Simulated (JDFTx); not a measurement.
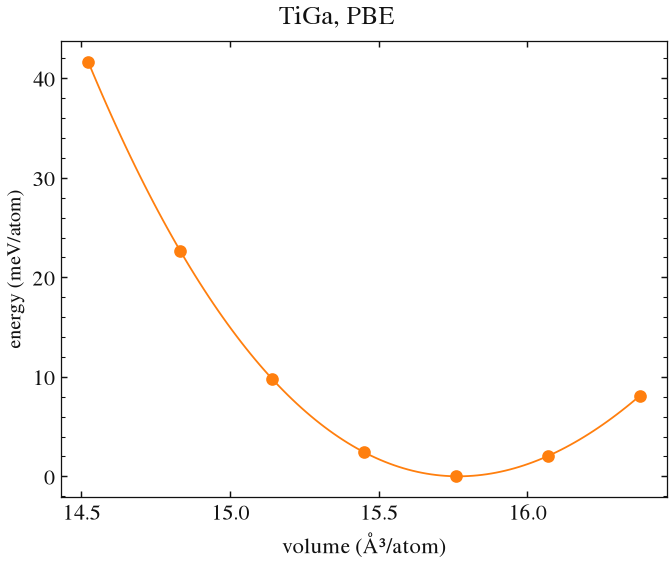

The figure shows the energy against volume for TiGa, space group P4/mmm (No. 123).

Cell as given: a = 2.796 Å, b = 2.796 Å, c = 3.953 Å, α = 90.00°, β = 90.00°, γ = 90.00°; 2 atoms.

Computed with JDFTx 1.7.0 (patched build): plane-wave DFT, no spin polarisation; energies at scaled volumes of the given cell, shape and fractions fixed, counted from the fit's minimum, third-order Birch-Murnaghan fit. Level: PBE.

```csv
setting,value
k mesh,9×9×7
occupations,Fermi–Dirac
smearing width,0.05 eV
potentials,PseudoDojo SR PBE 0.5 standard
wave cutoff,1143 eV
density cutoff,9143 eV
```

The numbers behind the figure:

```csv
volume (Å³/atom),energy (meV/atom)
14.52,41.64
14.83,22.68
15.14,9.81
15.45,2.43
15.76,0.00
16.07,2.03
16.38,8.06
```

Caveats: the atomic fractions, and in a volume scan the shape, are frozen while scaling, which makes layered, chain and framework solids too stiff.
